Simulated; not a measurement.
Read the following structure.

```
Si Ni
1.0
     5.09516    0.00000    0.00000
     0.00000    3.35489    0.00000
     0.00000    0.00000    5.56871
Si Ni
4 4
Direct
  0.32125 0.75000 0.08397
  0.17875 0.25000 0.58397
  0.82125 0.75000 0.41603
  0.67875 0.25000 0.91603
  0.00774 0.25000 0.18917
  0.49226 0.75000 0.68917
  0.50774 0.25000 0.31083
  0.99226 0.75000 0.81083
```

**Before looking at a picture, describe the arrangement of atoms.**

Its composition is SiNi. It takes space group Pnma (No. 62) on a primitive orthorhombic lattice. The cell comprises 4 formula units: 4 Si, 4 Ni. Si is coordinated by six Ni at 2.26 to 2.39 Å. Ni is linked to six Si at 2.26 to 2.39 Å. Some metal-metal contacts may not be counted. The bonds build a three-dimensional framework.

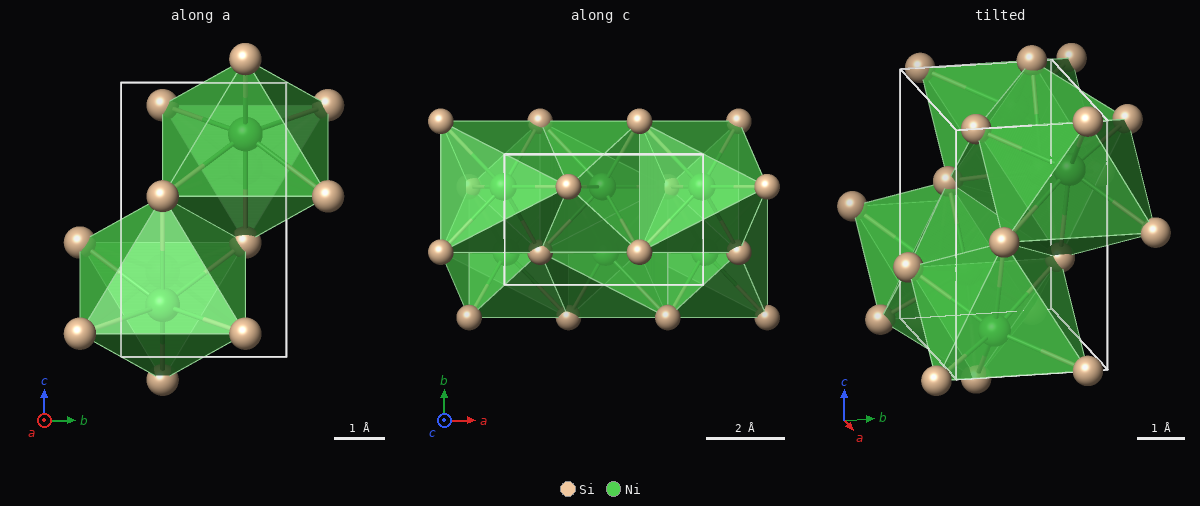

Crystal structure, polyhedral style, seen along the a axis, along the c axis and slightly off an axis. The conventional unit cell is outlined; an atom on or near a face, edge or corner is repeated at each equivalent position. Some neighbours outside the box are added. Colours: silicon light orange, nickel green.

The model was built from a measured structure from the Crystallography Open Database. It was relaxed with DFT r2SCAN, scalar-relativistic, plane waves, PAW.

Run time: a run of the r2SCAN cell relaxation behind this (8 atoms in its input) took 13 min of wall time on one thread of Intel Xeon Platinum 8259CL (Skylake/Cascade Lake), with a peak memory of 1.2 GiB. Command: `dft run input.yaml --threads 1 --pin off --max-ram 3072MiB --backend cpu --events-out ev --progress --plain --runs-dir out`. The host was shared, so the time is rough. The program was a development build.
